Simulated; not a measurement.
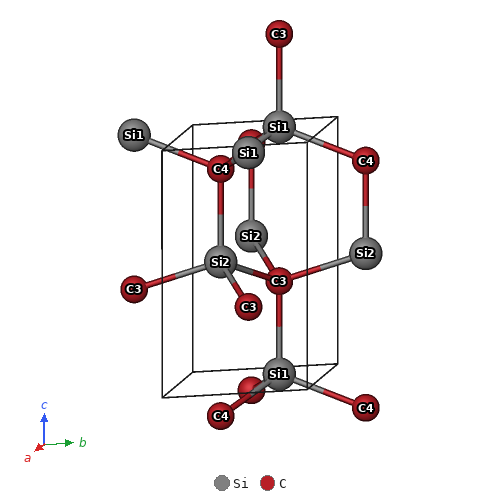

Four computed energy maps of cells of SiC. The picture above is the structure of the first map.

Map 1

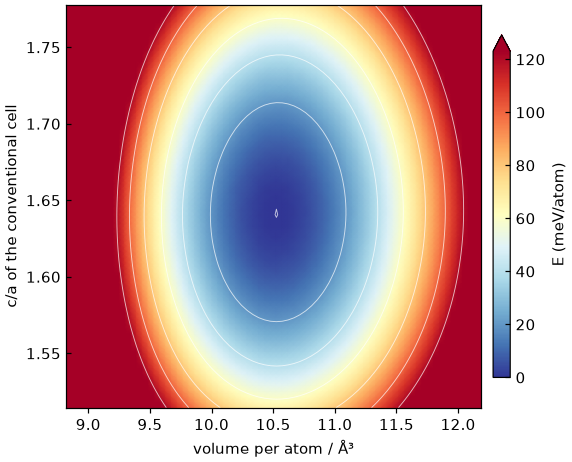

SiC (P6_3mc, No. 186; 4 atoms in the cell). The energy is mapped over volume and the cell's shape. First axis: volume per atom. Second axis: c/a of the conventional cell. Relaxed at each point: the atoms inside the fixed cell. The grid has 5 × 5 points. Points are written as (first, second). Energies are in meV/atom, from the lowest grid point. These are results of DFT PBE, scalar-relativistic, plane waves, PAW, not measurements. Settings: cutoff 520 eV, k-mesh 12×12×6 in the order of the run's cell vectors, gaussian smearing 0.05 eV, no spin polarisation.

In the figure: a smooth colour map with a few white contour lines, one colour for all values above the top of the scale. Between grid points the surface is interpolated.

Map 2

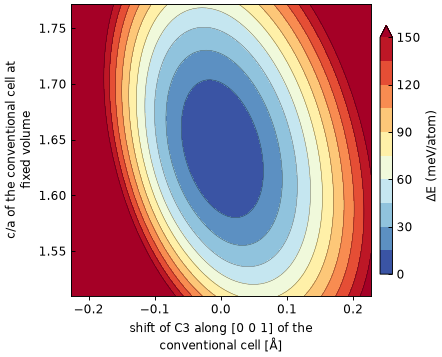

SiC (P6_3mc, No. 186; 4 atoms in the cell). The energy is mapped over a free internal coordinate and the cell. First axis: shift of C3 along [0 0 1] of the conventional cell, Cartesian (0 0 1), its symmetry partners moved as symmetry demands (measured in the relaxed cell). Second axis: c/a of the conventional cell at fixed volume. Nothing is relaxed (all other coordinates fixed). Grid: 7 × 7 points. Points are written as (first, second). All energies are given in meV/atom relative to the lowest grid point. Computed with DFT PBE, scalar-relativistic, plane waves, PAW. Settings: cutoff 520 eV, k-mesh 12×12×6 in the order of the run's cell vectors, gaussian smearing 0.05 eV, no spin polarisation.

In the figure: filled contours, one colour for all values above the top of the scale. Between grid points the surface is interpolated.

Map 3

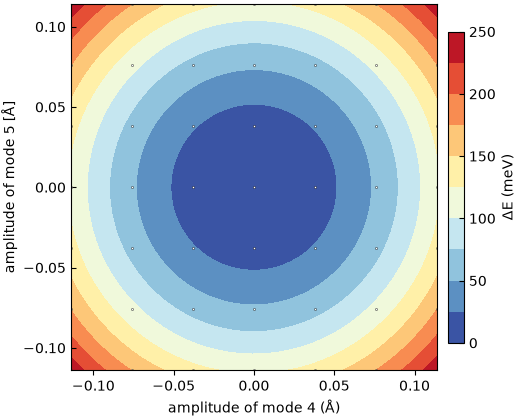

SiC (P6_3mc, No. 186; 8 atoms in the cell). The energy is mapped over two normal modes frozen in (zone-centre modes of the 8-atom cell of this scan, which folds in the wave vector (0, 1/2, 0) of the primitive cell). Coordinates scanned: (1) amplitude of mode 4 (257 cm⁻¹), largest displacement; (2) amplitude of mode 5 (257 cm⁻¹), largest displacement. Nothing is relaxed (the cell and all other modes fixed). Grid: 7 × 7 points; 25 points were computed and 24 follow by symmetry. Points are written as (first, second). Energies are in meV per cell, from the lowest grid point. Level of theory: DFT PBE, scalar-relativistic, plane waves, PAW. Settings: cutoff 520 eV, k-mesh 10×6×6 in the order of the run's cell vectors, gaussian smearing 0.05 eV, no spin polarisation.

The picture shows filled contours, dots at the grid points. Between grid points the surface is interpolated.

Map 4

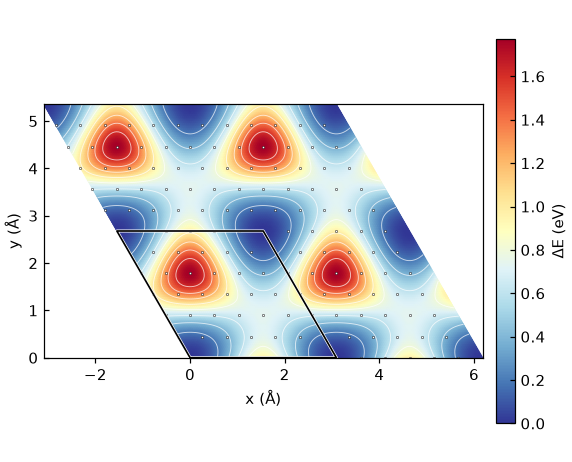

Cl on a SiC(001) slab cut from the P6_3mc phase, its upper half relaxed before the scan (8 atoms of substrate and one adsorbate in a 1 × 1 cell). Cl is moved over the surface cell; relaxed at each place: the height of the adsorbate's atoms; substrate rigid; the origin of the map has the adsorbate above Si8. Places are given modulo a cell vector. The map is drawn in real space over the plane of the surface. Grid: 6 × 6 points; 10 points were computed and 26 follow by symmetry. Energies are in eV, from the lowest grid point. With one adsorbate in each 1 × 1 cell, its nearest image is 3.1 Å away, so neighbouring adsorbates interact. The calculation used DFT PBE, scalar-relativistic, plane waves, PAW. Settings: cutoff 420 eV, k-mesh 9×9×1, gaussian smearing 0.05 eV, spin-polarised.

The picture shows a smooth colour map with a few white contour lines, dots at the grid points, the outline of one cell of the 2 × 2 shown. Between grid points the surface is interpolated.

What does each map show?

Answer. Map 1: The lowest grid point is at (10.50 Å³, 1.641). It is the only kind of minimum in the scanned range. The highest grid point, (8.82 Å³, 1.778), lies 313 meV/atom above the lowest. Round the minimum the two coordinates are nearly uncoupled. The gap on the k-mesh is 2.3 eV at the lowest point and runs from 1.1 to 2.5 eV over the map.
Map 2: The lowest grid point is at (0.000 Å, 1.641). It is the only kind of minimum in the scanned range. The highest grid point, (−0.227 Å, 1.510), lies 592 meV/atom above the lowest. Round the minimum the valley is somewhat tilted: raising the first coordinate shifts the best value of the second coordinate downwards (coupling k₁₂/√(k₁₁k₂₂) about 0.3).
Map 3: The lowest grid point is at (0.000 Å, 0.000 Å). No other kind of well shows on this grid. The highest grid point, (−0.114 Å, 0.114 Å), lies 242 meV above the lowest. The gap on the k-mesh is 2.4 eV at the lowest point and runs from 2.1 to 2.4 eV over the map.
Map 4: The lowest grid point is at the top site over a surface Si atom, (0/6, 0/6) of the cell vectors. The highest grid point, a threefold hollow over a second-layer C atom, (2/6, 4/6) of the cell vectors, lies 1.77 eV above the lowest. On the interpolated surface the easiest way out of the lowest well to its copy in the next cell or period passes a barrier of about 0.73 eV. At the lowest point the adsorbate has 1 Si at 2.05 Å as nearest neighbours, at the highest 1 C at 2.64 Å. Its relaxed height above the top atom is 2.05 Å at the lowest and 2.07 Å at the highest point.

Maps 1, 2, 3 start from a relaxed reference structure. Do they show a way to lower its energy?

Answer. No. In each of them the reference is the lowest point, within the accuracy of the grid, so it is stable against the distortions scanned (other distortions weren't tried).

PAW datasets: the set soft_1.

Cost: 4 timed runs behind this (inputs of 4 to 9 atoms) needed 8.2 to 19 min of wall time each, on 1 to 2 threads of Arm Neoverse N1 or Intel Xeon 6975P-C (Granite Rapids). Launch command of the longest: `dft run input.yaml --threads 1 --pin off --max-ram 3072MiB --backend cpu --events-out ev --progress --plain --runs-dir out`. The hosts were shared, so the times are rough. The program was a development build.
